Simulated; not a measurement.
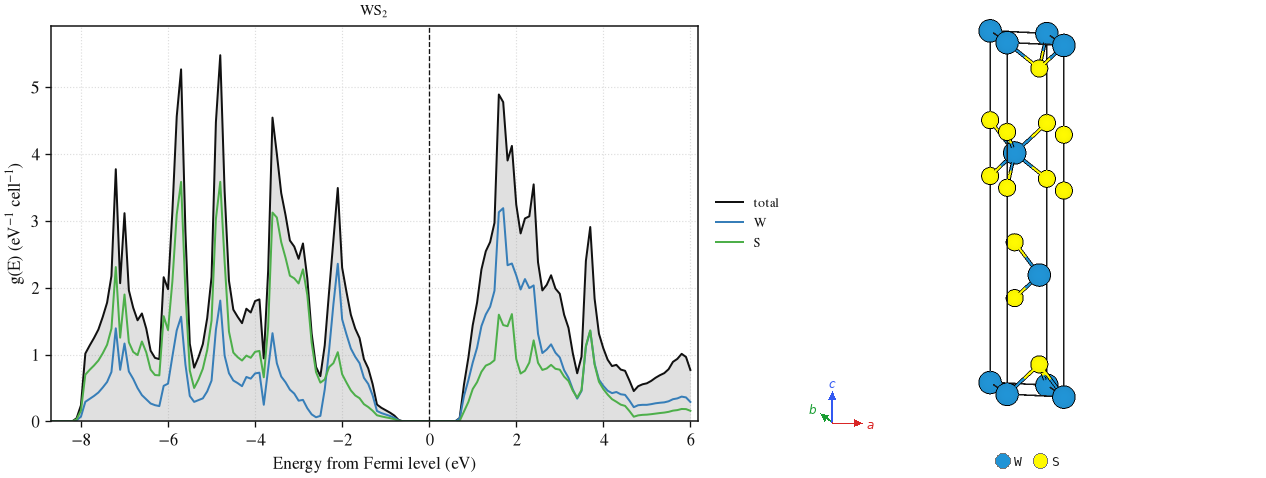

Density of states of WS2, space group R3m (No. 160), 3 atoms in the cell, beside the structure. Method: DFT r2SCAN, scalar-relativistic, plane waves, PAW, no spin polarisation, 12×12×12 k mesh, 500 eV cutoff, Gaussian smearing of 0.02 eV. Energies are counted from the Fermi level. The partial curves are projected on Löwdin-orthogonalised atomic shells.

There is a gap; over the k points computed it is 1.37 eV. By projected weight, the top eV of the valence band is W (70 %) and S (30 %); the bottom eV of the conduction band is W (65 %) and S (35 %). The upper group of valence states starts about 7.4 eV under the valence-band top (which lies at −0.7 eV on this axis), with a gap beneath it; it holds about 14 electrons a cell.

Spin-orbit coupling is left out, which matters for W.

Cost: a run of the r2SCAN single point behind this (3 atoms in its input) took 2 min on one thread of Intel Xeon 6975P-C (Granite Rapids), with a peak memory of 0.82 GiB. The host was shared, so the time is rough. The program was a development build.
